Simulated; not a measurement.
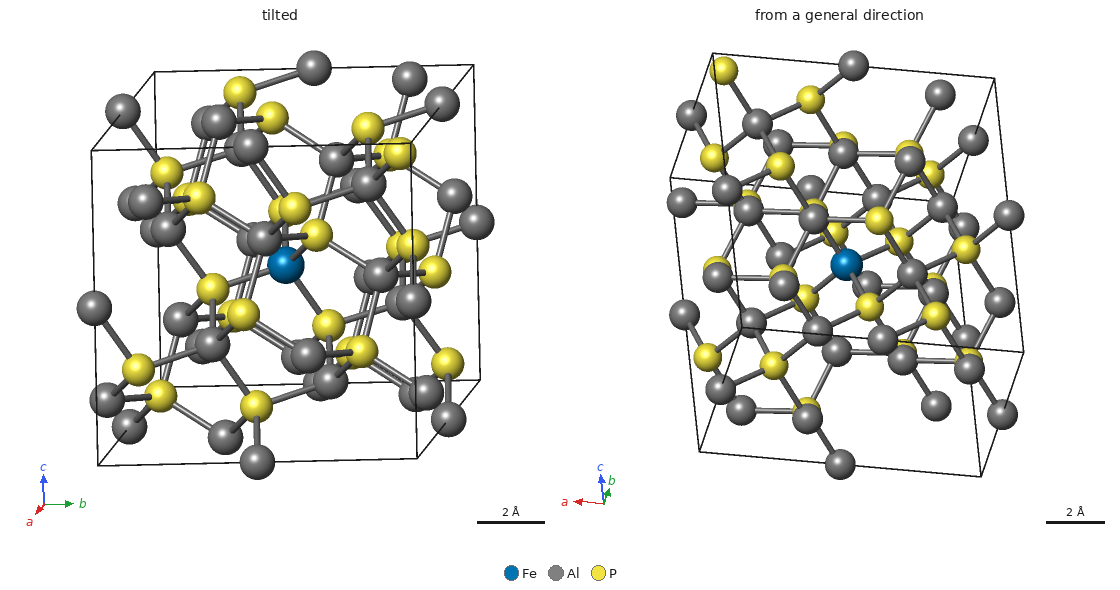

The structure above is drawn in ball-and-stick style and viewed slightly off an axis and from a general direction. The parallelepiped is the supercell. The host is AlP, in a cell of 48 sites, and the cell carries a charge of -1.

Question: Identify the point defect.

Answer: Iron on an aluminium site (a substitutional impurity). It is bonded to four P in a tetrahedral arrangement at about 2.3 Å.

Calculation details: DFT PBE, scalar-relativistic, plane waves, PAW; a cutoff energy of 420 eV, a 2×2×2 grid in reciprocal space, Gaussian smearing of 0.01 eV, collinear spins.

Question: Does the calculation give a net moment?

Answer: Yes, a net moment of 4.0 μB per cell in this solution.

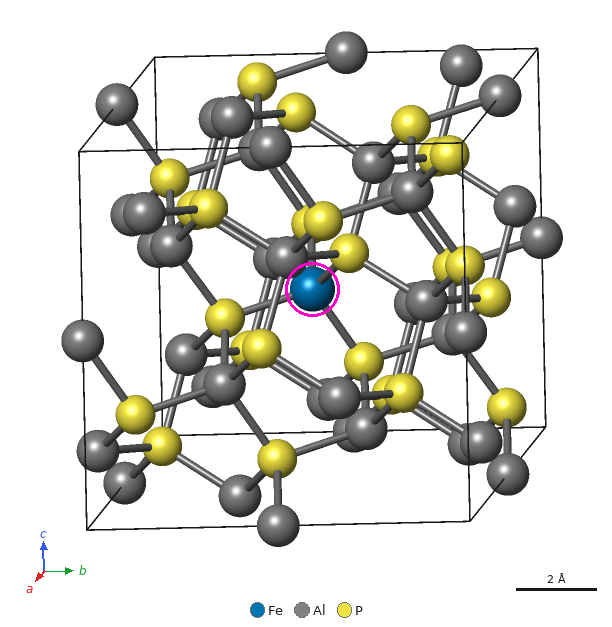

The same cell with a ring at the defect's site.

The atoms were relaxed in the host's cell with DFT PBE, scalar-relativistic, plane waves, PAW.

A run of the PBE relaxation behind this (48 atoms in its input) took 4.3 min on 4 threads of Arm Neoverse N1, with a peak memory of 3.1 GiB. The machine was shared, so the time is rough. The program was a development build.
